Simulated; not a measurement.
# Ni3Ge (Pm-3m): convergence with wavefunction cutoff

Aim: find how far wavefunction cutoff must go before the results for Ni3Ge settle, at r2SCAN. This setting moves, with any that are tied to it; all else stays.

All numbers are computed with an electronic-structure code; they aren't measurements. Logs are shortened: lines on timing, memory, paths and dates and some standing lists are left out, and cuts for length are marked.

## (1) The structure

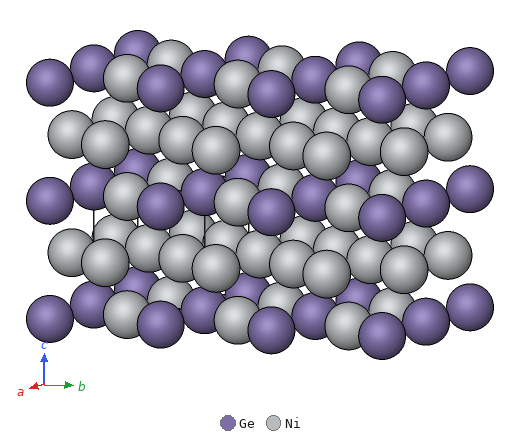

The structure, seen slightly off an axis (germanium purple, nickel light grey).

The cell comes from a database or a generator and needn't be the stable form of this composition.

## (2) With wavefunction cutoff 200 eV

input.yaml reads:

```yaml
crystal:
  lattice:
    - [3.5303341067, 0.0, 0.0]
    - [0.0, 3.5303341067, 0.0]
    - [0.0, 0.0, 3.5303341067]
  atoms:
    - { symbol: Ge, position: [0.0, 0.0, 0.0] }
    - { symbol: Ni, position: [0.5, 0.5, 0.0], spin: 1.0 }
    - { symbol: Ni, position: [0.0, 0.5, 0.5], spin: 1.0 }
    - { symbol: Ni, position: [0.5, 0.0, 0.5], spin: 1.0 }
hamiltonian:
  xc: r2scan
  pseudopotentials: { kind: paw }
magnetization:
  spin_polarized: true
kpoints:
  mp_grid: { grid: [6, 6, 6] }
scf:
  occupations: { method: gaussian, width: 0.1 }
output:
  forces: true
  stress: true
  eigenvalues: true
basis:
  ecutwfc: "200 eV"
```

Potentials or basis: built-in PAW.

The run is started by

```bash
$ dft run input.yaml --threads 2 --pin off --max-ram 5632MiB --backend cpu --events-out ev --progress --plain --runs-dir out
```

Log:

```text
Warning: basis.ecutwfc = 200 eV is below the records' recommended 500 eV, and the density's cutoff is lower with it unless basis.ecutrho_ratio is high enough to keep the records' density cutoff: compare with a run at a higher cutoff
Warning: RAYON_NUM_THREADS=2 ignored (pool sized by the plan → 2); use --threads N
Engine: dft, aarch64-unknown-linux-gnu
Pseudopotentials: kind: paw
Pseudopotential: Ge, paw, valence charge 14, recommended cutoff 500 eV (meta_gga), Ge.paw
Pseudopotential: Ni, paw, valence charge 18, recommended cutoff 500 eV (meta_gga), Ni.paw
Functional definition: r2SCAN
  parameter k0 = 0.174
  parameter k1 = 0.065
  parameter a1 = 4.9479
  exchange = r2scan_x(k0 = k0, k1 = k1, a1 = a1)
  correlation = r2scan_c
Crystal: 4 atoms, lattice volume = 43.999 Å³
Basis set: ecut = 200 eV, 257 PW (Γ), exchange–correlation on 72×72×72 points (64 copies of the dense FFT grid, shifted against one another)
Bands: 43, of which v1, the nominal top of the filled ones, is band 34 counted from 1 (33 counted from 0)
Symmetry: 48 space group operations
Space group: Pm-3m (ITA 221), of the structure as read, at distance tolerance 3.5e-5 Å
Magnetic group: BNS 221.92 (UNI 1594), of the structure as read, at distance tolerance 3.5e-5 Å
k-points: 20 of 216
Non-local potential: Ge, projectors of the file, l = 0: 2, l = 1: 2, l = 2: 3, l = 3: 1
Non-local potential: Ni, projectors of the file, l = 0: 3, l = 1: 2, l = 2: 3, l = 3: 1
PAW form: soft (Blöchl's): semilocal exchange-correlation on the pseudo side does not see the compensation charge
PAW frozen core: Ge, regenerated for the run's functional (the file was generated under x = pbe(κ = 0.804, μ = 0.2195149727645171), c = pbe(β = 0.06672455060314922))
PAW frozen core: Ni, regenerated for the run's functional (the file was generated under x = pbe(κ = 0.804, μ = 0.2195149727645171), c = pbe(β = 0.06672455060314922))
PAW one-centre angular grid: Ge, 590 points (default); XC on 160 Gauss nodes
PAW one-centre angular grid: Ni, 590 points (default); XC on 160 Gauss nodes
Initial density: superposition of atomic densities (chi_scale 0.1, normalization cell)
Starting moments: Σ|m| = 3 μB on 3 of 4 sites
Initial wavefunctions: pseudopotential atomic-orbital guess
Functional: x = r2scan, c = r2scan; τ floored in thin density (d = 2e-4 eV/Å³)
SCF iter   1: F=—  HF=-21788.176938 eV  |F-HF|=—  |Δ(HF+E_count)|=         —  Δρ=1.63e-1 (↑1.63e-1 ↓1.51e-1)  dr2=1.96e1  dr2_τ=3.11e-1  dr2_m=1.17e-1  M=2.315 μB ∫|m|=2.696 μB  β_m=1.00  ethr=3.10e-3  ⟨swp⟩=4.9  Hψ=5373  notcnv=0
Mixer restart at iter 1: flushing history
preconditioner: auto → Kerker (q_TF=auto, 2.934 Å⁻¹)  [metal: Δε(μ)=0.040 eV  Ē_g=14.422 eV  σ=0.100 eV  W_gap=0.21  n_scr=18 (ndim 8)  ℏωp=37.1 eV  f_vac=0.001  D(μ)=4.73/eV (n_scr^D=80)]
spin=Collinear: Kerker preconditioning applied to the charge; magnetization (m = ρ↑ − ρ↓) channel mixes plain (no charge-response kernel on spin).
[... 24 lines left out ...]
this state was not tested for a lower state beside it, because the mixer in use, unlike msr1, does not test its closes by its own steps (another_mixer; see scf.mixing.algorithm and scf.lower_state_search)
SCF converged after 21 iterations
Magnetization: -0.0000 μB (34.0000 up, 34.0000 down)
Absolute magnetization: 0.0000 μB (∫|ρ↑−ρ↓|, with the PAW one-centre terms)
Spin contamination: 0.0000 ħ² per cell (⟨S²⟩ above its minimum at these occupations)
Per-site moments (μB) at R_I (Å): [(1.4254779839949438e-6, 1.0297333145144605), (-4.834926427752095e-6, 1.0297333145144605), (-4.8349264274477496e-6, 1.0297333145144605), (-4.834926428321907e-6, 1.0297333145144605)]
Free energy (F): -21786.792145 eV
Harris-Foulkes:  -21786.792145 eV  (|F-HF|=7.64e-11)
Internal energy: -21786.780430 eV  (E = F + TS)
E sigma→0 (E₀):  -21786.786287 eV
Entropy (-TS):   -0.011715 eV (-2.929 meV/atom)
Fermi energy:    17.617048 eV
--- Per-component energies (eV) ---
  E_band       = -1028.023271
  E_kinetic    = 1087.131461
  E_local      = -12288.861474  (includes V_loc(G=0)·N_el)
  E_nonlocal   = 2504.182960
  E_hartree    = 5255.710735
  E_xc         = -315.593711
  E_vxc        = -432.807767  (∫ρ·V_xc dr)
  E_paw        = -7163.237768  (= ΣΔE_a)
  E_vpaw       = -2439.544372  (= ΣTr[D̂ρ^β])
  E_aug_tail   = 0.168671  (compensation charges beyond the density's cutoff)
  E_vtau       = 30.289467  (kinetic-family band-sum trace: ∫τ·v_τ [+ j·A + Jᵃ·Aᵃ] dr)
  E_ewald      = -10864.295333
  E_core_change = -1.985972  (= ΣΔE_core)
  E_smearing   = -0.011715  (= −TS)
  E_closure    = -0.000000  (closes the sum)
  Σ components = -21786.792145   (vs F -21786.792145, Δ=0.00e0)
--- Forces (eV/Å), atoms counted from 1 ---
  atom   1  Ge    -0.00000000    -0.00000000     0.00000000
  atom   2  Ni    -0.00000000    -0.00000000    -0.00000000
  atom   3  Ni     0.00000000     0.00000000     0.00000000
  atom   4  Ni    -0.00000000    -0.00000000    -0.00000000
  max |Σ_I F_I| component: 1.08e-28 eV/Å
--- Stress (GPa, compression-positive) ---
      -38.508538      -0.000000       0.000000
       -0.000000     -38.508538      -0.000000
        0.000000      -0.000000     -38.508538
  P = ⅓ Tr σ = -38.5085 GPa (-385.085 kbar)
--- Band table (eV; the first three rows and the last of 40) ---
  k-point 0 ↑: bands = ["-90.8215", "-90.6986", "-90.6986", "-48.7264", "-48.7264", "-48.7264", "-48.5824", "-48.5824", "-48.5824", "-48.4052", "-48.4052", "-48.4052", "-11.2123", "-11.2123", "-11.2123", "-10.9871", "-10.9871", "5.2796", "14.5119", "14.9915", "14.9915", "15.3721", "15.3721", "15.3721", "16.7417", "16.7417", "16.7417", "17.2966", "17.2966", "17.4945", "17.4945", "17.4945", "17.8037", "17.8037", "17.8037", "17.9150", "22.5745", "25.7359", "25.7359", "30.0254", "30.0254", "30.0254", "33.8639"]
  k-point 1 ↑: bands = ["-90.8176", "-90.7668", "-90.7508", "-49.0184", "-48.8940", "-48.8940", "-48.8490", "-48.7441", "-48.7441", "-48.6085", "-48.5439", "-48.5439", "-11.4987", "-11.4827", "-11.4827", "-11.2727", "-11.0515", "5.5850", "13.7359", "14.7248", "14.8484", "14.8605", "14.8605", "15.0785", "16.2164", "16.2164", "16.4410", "16.8137", "16.8137", "16.8252", "17.0132", "17.2079", "17.3088", "17.5572", "18.6347", "18.6347", "23.0565", "25.5405", "26.7382", "28.8909", "28.8909", "29.0067", "32.2149"]
  k-point 2 ↑: bands = ["-90.8377", "-90.7903", "-90.7843", "-49.2409", "-49.1342", "-49.0070", "-49.0070", "-48.8921", "-48.8921", "-48.6255", "-48.5699", "-48.5699", "-11.6383", "-11.6383", "-11.6313", "-11.5126", "-11.3491", "6.3964", "11.6597", "14.2763", "14.2763", "14.7485", "15.0984", "15.2607", "15.7921", "15.8704", "15.8704", "16.2167", "16.5634", "16.5634", "16.6424", "16.7819", "16.8631", "17.1709", "20.2193", "20.2193", "23.3813", "25.5116", "26.3566", "26.3566", "26.5136", "30.3199", "31.1726"]
  k-point 19 ↓: bands = ["-90.8023", "-90.8023", "-90.8023", "-48.9874", "-48.9874", "-48.9874", "-48.9654", "-48.9654", "-48.9654", "-48.7585", "-48.7326", "-48.7326", "-11.6175", "-11.6175", "-11.4143", "-11.4143", "-11.4143", "9.0199", "14.4284", "14.4284", "14.4284", "14.6161", "14.6161", "14.6161", "15.8671", "15.8671", "15.8671", "16.1972", "16.1972", "16.3186", "16.3186", "16.3186", "16.7811", "16.7811", "16.7811", "18.5211", "19.2460", "22.9438", "22.9438", "22.9438", "36.5904", "36.5904", "36.5904"]
```

Run time: 4.7 s. Hardware: 2 threads of Arm Neoverse V1, shared host; peak memory 0.32 GiB.

What came out:

```
Free energy            : -21786.7921 eV
Pressure               : -38.5 GPa
Band gap on the k mesh : none (metal or under the smearing width)
Net moment             : 0.00 μB per cell
Absolute moment        : 0.00 μB per cell
```

## (3) With wavefunction cutoff 250 eV

Changes to input.yaml since step 2:

```diff
@@ -24,2 +24,2 @@
 basis:
-  ecutwfc: "200 eV"
+  ecutwfc: "250 eV"
```

Potentials or basis: built-in PAW.

The run is started by

```bash
$ dft run input.yaml --threads 2 --pin off --max-ram 5632MiB --backend cpu --events-out ev --progress --plain --runs-dir out
```

Run time: 8.9 s. Hardware: 2 threads of Arm Neoverse V1, shared host; peak memory 0.37 GiB.

Results:

- Free energy: -21831.0801 eV
- Pressure: 8.4 GPa
- Band gap on the k mesh: none (metal or under the smearing width)
- Net moment: 0.00 μB per cell
- Absolute moment: 0.00 μB per cell

## (4) With wavefunction cutoff 300 eV

Changes to input.yaml since step 3:

```diff
@@ -24,2 +24,2 @@
 basis:
-  ecutwfc: "250 eV"
+  ecutwfc: "300 eV"
```

The run is started by

```bash
$ dft run input.yaml --threads 2 --pin off --max-ram 5632MiB --backend cpu --events-out ev --progress --plain --runs-dir out
```

Wall time 7.5 s (2 threads of Arm Neoverse V1, shared host); peak memory 0.38 GiB.

What came out:

| Item | Value |
| --- | --- |
| Free energy | -21838.8558 eV |
| Pressure | 3.6 GPa |
| Band gap on the k mesh | none (metal or under the smearing width) |
| Net moment | 0.00 μB per cell |
| Absolute moment | 0.00 μB per cell |

## (5) With wavefunction cutoff 350 eV

Changes to input.yaml since step 4:

```diff
@@ -24,2 +24,2 @@
 basis:
-  ecutwfc: "300 eV"
+  ecutwfc: "350 eV"
```

The run is started by

```bash
$ dft run input.yaml --threads 2 --pin off --max-ram 5632MiB --backend cpu --events-out ev --progress --plain --runs-dir out
```

It took 11 s on 2 threads of Arm Neoverse V1, shared host; peak memory 0.41 GiB.

Results:

```yaml
Free_energy: -21839.6946 eV
Pressure: 0.6 GPa
Band_gap_on_the_k_mesh: none (metal or under the smearing width)
Net_moment: 0.00 μB per cell
Absolute_moment: 0.00 μB per cell
```

## (6) With wavefunction cutoff 400 eV

Changes to input.yaml since step 5:

```diff
@@ -24,2 +24,2 @@
 basis:
-  ecutwfc: "350 eV"
+  ecutwfc: "400 eV"
```

Potentials or basis: built-in PAW.

The run is started by

```bash
$ dft run input.yaml --threads 2 --pin off --max-ram 5632MiB --backend cpu --events-out ev --progress --plain --runs-dir out
```

It took 12 s on 2 threads of Arm Neoverse V1, shared host; peak memory 0.43 GiB.

The run converged. Its results:

* Free energy: -21839.7356 eV
* Pressure: 0.5 GPa
* Band gap on the k mesh: none (metal or under the smearing width)
* Net moment: 0.00 μB per cell
* Absolute moment: 0.00 μB per cell

## (7) With wavefunction cutoff 450 eV

Changes to input.yaml since step 6:

```diff
@@ -24,2 +24,2 @@
 basis:
-  ecutwfc: "400 eV"
+  ecutwfc: "450 eV"
```

The run is started by

```bash
$ dft run input.yaml --threads 2 --pin off --max-ram 5632MiB --backend cpu --events-out ev --progress --plain --runs-dir out
```

Run time: 15 s. Hardware: 2 threads of Arm Neoverse V1, shared host; peak memory 0.45 GiB.

The run converged. Its results:

```
Free energy            : -21839.7476 eV
Pressure               : 0.5 GPa
Band gap on the k mesh : none (metal or under the smearing width)
Net moment             : 0.00 μB per cell
Absolute moment        : 0.00 μB per cell
```

## (8) With wavefunction cutoff 500 eV

Changes to input.yaml since step 7:

```diff
@@ -24,2 +24,2 @@
 basis:
-  ecutwfc: "450 eV"
+  ecutwfc: "500 eV"
```

The run is started by

```bash
$ dft run input.yaml --threads 2 --pin off --max-ram 5632MiB --backend cpu --events-out ev --progress --plain --runs-dir out
```

It took 18 s on 2 threads of Arm Neoverse V1, shared host; peak memory 0.48 GiB.

The run converged. Its results:

```
Free energy            : -21839.7580 eV
Pressure               : 0.5 GPa
Band gap on the k mesh : none (metal or under the smearing width)
Net moment             : 0.00 μB per cell
Absolute moment        : 0.00 μB per cell
```

## (9) With wavefunction cutoff 600 eV

Changes to input.yaml since step 8:

```diff
@@ -24,2 +24,2 @@
 basis:
-  ecutwfc: "500 eV"
+  ecutwfc: "600 eV"
```

Potentials or basis: built-in PAW.

The run is started by

```bash
$ dft run input.yaml --threads 2 --pin off --max-ram 5632MiB --backend cpu --events-out ev --progress --plain --runs-dir out
```

Wall time 25 s (2 threads of Arm Neoverse V1, shared host); peak memory 0.53 GiB.

It converged, with:

| Item | Value |
| --- | --- |
| Free energy | -21839.7638 eV |
| Pressure | 0.5 GPa |
| Band gap on the k mesh | none (metal or under the smearing width) |
| Net moment | 0.00 μB per cell |
| Absolute moment | 0.00 μB per cell |

## (10) With wavefunction cutoff 800 eV

Changes to input.yaml since step 9:

```diff
@@ -24,2 +24,2 @@
 basis:
-  ecutwfc: "600 eV"
+  ecutwfc: "800 eV"
```

The run is started by

```bash
$ dft run input.yaml --threads 2 --pin off --max-ram 5632MiB --backend cpu --events-out ev --progress --plain --runs-dir out
```

It took 33 s on 2 threads of Arm Neoverse V1, shared host; peak memory 0.67 GiB.

It converged, with:

```yaml
Free_energy: -21839.7675 eV
Pressure: 0.5 GPa
Band_gap_on_the_k_mesh: none (metal or under the smearing width)
Net_moment: 0.00 μB per cell
Absolute_moment: 0.00 μB per cell
```

## (11) Result

```
wavefunction cutoff  energy less the tightest run, at zero smearing (meV/atom)  pressure (GPa)  SCF cycles  CPU time (s)  peak memory (GiB)
             200 eV                                                   13244.29          -38.51          21           8.8               0.32
             250 eV                                                    2172.07            8.44          32            17               0.37
             300 eV                                                     227.81            3.55          23            14               0.38
             350 eV                                                      18.23            0.61          25            22               0.41
             400 eV                                                       7.98            0.53          26            23               0.43
             450 eV                                                       4.98            0.48          25            30               0.45
             500 eV                                                       2.37            0.47          26            34               0.48
             600 eV                                                       0.92            0.48          28            48               0.53
             800 eV                                                       0.00            0.48          26            64               0.67
```

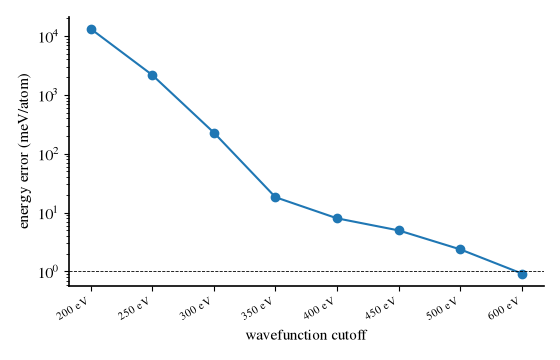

Size of the energy error against the tightest run, which is left out; errors under 0.01 meV/atom are drawn at 0.01, and the dashed line marks 1 meV/atom.

Against the tightest run, the energy stays within 1 meV/atom from 600 eV on; the pressure stays within 0.1 GPa from 400 eV on. The tightest run that finished is the yardstick and may itself not be fully converged.

Caveats: the magnetic or orbital state may not be the lowest; the PAW data sets come from PBE, with cores solved anew for the run's functional, which leaves a small shift of forces and pressure; the starting moments weren't kept.
